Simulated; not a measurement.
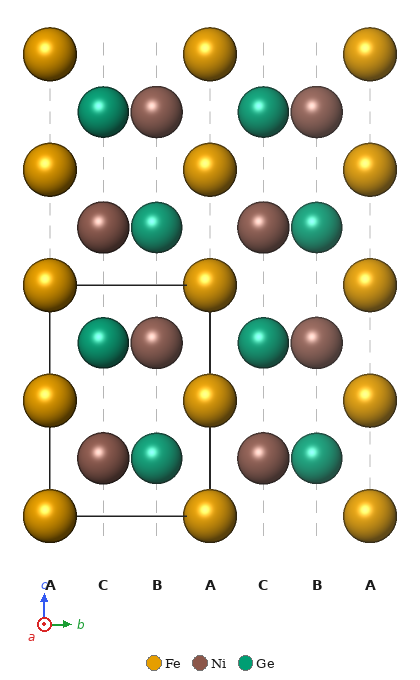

Projection along an edge of the hexagonal mesh, stacking direction c upwards. The dashed lines mark the three columns A (0, 0), B (1/3, 2/3) and C (2/3, 1/3). The sequence starts with the first layer at or above the cell's origin.

System FeNiGe; source of the atomic positions: the input geometry of an electronic-structure calculation (not necessarily at equilibrium).

Give the sequence of layers in one repeat, with element and column.

Fe(A) – Ge(B)+Ni(C) – Fe(A) – Ni(B)+Ge(C) (four layers in 5.08 Å).

Heights of the layers:

| layer | atoms (column) | height (Å) | to next (Å) |
| --- | --- | --- | --- |
| 1 | Fe(A) | 0.00 | 1.27 |
| 2 | Ge(B)+Ni(C) | 1.27 | 1.27 |
| 3 | Fe(A) | 2.54 | 1.27 |
| 4 | Ni(B)+Ge(C) | 3.81 | 1.27 |

The PBE single point behind this (6 atoms in its input) took 1.7 min on 2 threads (processor not recorded). The program was a development build.
